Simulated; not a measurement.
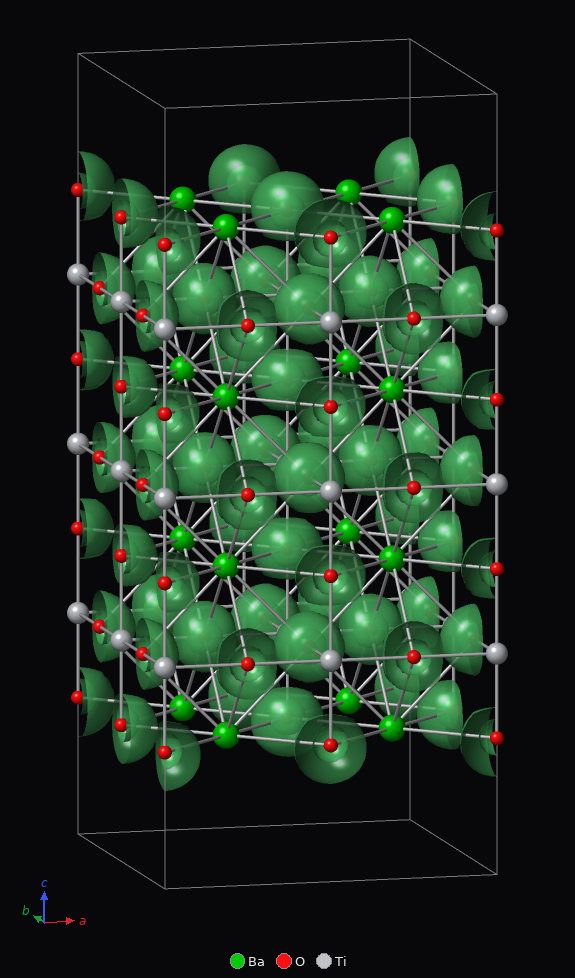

Ba4Ti3O10 (slab). Isosurface of the electron localisation function at 0.75 (green), seen slightly off an axis. Core shells and regions of very low density are left out. Sticks mark near contacts.

Not relaxed (largest force 1.0 eV/Å); computed without spin polarisation.

Method: DFT PBEsol, scalar-relativistic, plane waves, PAW.

Core electrons are frozen (PAW), and the valence fields are smoothed inside the atomic spheres.

```cif
data_structure
_symmetry_space_group_name_H-M 'P 1'
_symmetry_Int_Tables_number 1
_cell_length_a 3.9699
_cell_length_b 3.9699
_cell_length_c 26.9096
_cell_angle_alpha 90.000
_cell_angle_beta 90.000
_cell_angle_gamma 90.000
_cell_volume 424.09
loop_
_atom_site_label
_atom_site_type_symbol
_atom_site_fract_x
_atom_site_fract_y
_atom_site_fract_z
_atom_site_occupancy
Ba1 Ba 0.50000 0.50000 0.27871 1
O1 O 0.00000 0.00000 0.27871 1
Ti1 Ti 0.00000 0.00000 0.35247 1
O2 O 0.50000 0.00000 0.35247 1
O3 O 0.00000 0.50000 0.35247 1
Ba2 Ba 0.50000 0.50000 0.42624 1
O4 O 0.00000 0.00000 0.42624 1
Ti2 Ti 0.00000 0.00000 0.50000 1
O5 O 0.50000 0.00000 0.50000 1
O6 O 0.00000 0.50000 0.50000 1
Ba3 Ba 0.50000 0.50000 0.57376 1
O7 O 0.00000 0.00000 0.57376 1
Ti3 Ti 0.00000 0.00000 0.64753 1
O8 O 0.50000 0.00000 0.64753 1
O9 O 0.00000 0.50000 0.64753 1
Ba4 Ba 0.50000 0.50000 0.72129 1
O10 O 0.00000 0.00000 0.72129 1
```

**What do the ELF domains correspond to?**

The surface consists of ten regions wrapped around O (the valence shell of each), counted in one cell of 17 atoms. Counts are for one cell; the picture repeats the cell along the surface.

Values along some short contacts:
Ti–O (1.98 Å): the ELF peaks at about 0.85 in the valence shell of O, 0.6 Å from its nucleus, and is about 0.20 at the midpoint; no shared electron pair shows on this line. Ba–O (2.81 Å): the ELF is about 0.15 at the midpoint; an ionic contact with no shared pair.

**Metal or insulator at this level of theory?**

It is gapped, with a Kohn–Sham gap of 1.9 eV on the k-point mesh, an upper bound to the gap of this method.

Run time: the PBEsol single point behind this (17 atoms in its input) took 45 s (wall time) on 2 threads of Arm Neoverse V1, with a peak memory of 0.89 GiB. The command was `dft run input.yaml --threads 2 --pin off --max-ram 5120MiB --backend cpu --events-out ev --progress --plain --runs-dir out`. The host was shared, and the program was a development build.
